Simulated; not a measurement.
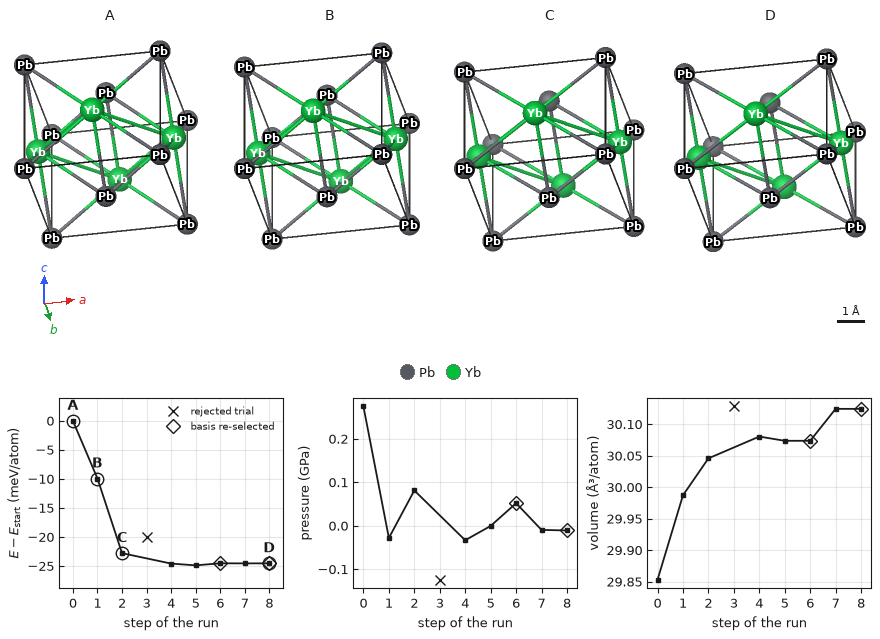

Frames of a relaxation of a crystal of YbPb (set up in P4/mmm), marked on the history of the run. Style: ball-and-stick. Shown: the cell of the calculation, from a free direction.

The start goes back to a measured structure.

Level of theory: DFT, PAW plane waves, PBE+U. (plane-wave cutoff 420 eV; k-point mesh 5 × 5 × 5; occupations methfessel paxton; smearing width 0.0483 eV; collinear spin; U = 3.09 eV on Yb f; cell and atoms relaxed; at most 40 steps)

Question: What happens along the run?

Answer: The energy falls by 24.5 meV per atom in 5 accepted moves (8 points after the start). All forces vanish by symmetry, so only the cell relaxes. Pressure: 0.27 GPa at the start and −0.01 GPa at the end. The line search rejected the trial step at point 3 of the run, counted from 0. The SCF was repeated twice at an unchanged geometry on a basis and grid sized afresh for the cell, which shifted the energy by 0.4 meV per atom at most. No atom moves by more than 0.005 Å relative to the cell. The volume changes by +0.9 %, with a = b 5.151 → 5.407 Å (+5.0 %), c 4.501 → 4.121 Å (−8.4 %). Near-neighbour distances that change, for instance: Yb–Yb 3.642 → 3.823 Å, Pb–Yb 3.420 → 3.399 Å. The space group stays P4/mmm (No. 123). Cost: 91 s on 2 threads of Arm Neoverse V2, with other jobs on the host, peak memory 0.57 GiB. Energy changes below include the shifts from bases selected anew. From step 0 to 1: volume +0.4 %, energy −9.9 meV per atom. From step 1 to 2: volume +0.2 %, energy −12.8 meV per atom. From step 2 to 8: volume +0.3 %, energy −1.8 meV per atom.

| step | E − E(0), meV/atom | pressure, GPa | volume, Å³/atom | note |
| --- | --- | --- | --- | --- |
| 0 | 0.00 | 0.27 | 29.853 |  |
| 1 | -9.93 | -0.03 | 29.987 |  |
| 2 | -22.77 | 0.08 | 30.046 |  |
| 3 | -19.97 | -0.12 | 30.128 | rejected |
| 4 | -24.57 | -0.03 | 30.081 |  |
| 5 | -24.87 | 0.00 | 30.074 |  |
| 6 | -24.52 | 0.05 | 30.074 | same geometry, new basis |
| 7 | -24.54 | -0.01 | 30.125 |  |
| 8 | -24.52 | -0.01 | 30.125 | same geometry, new basis |
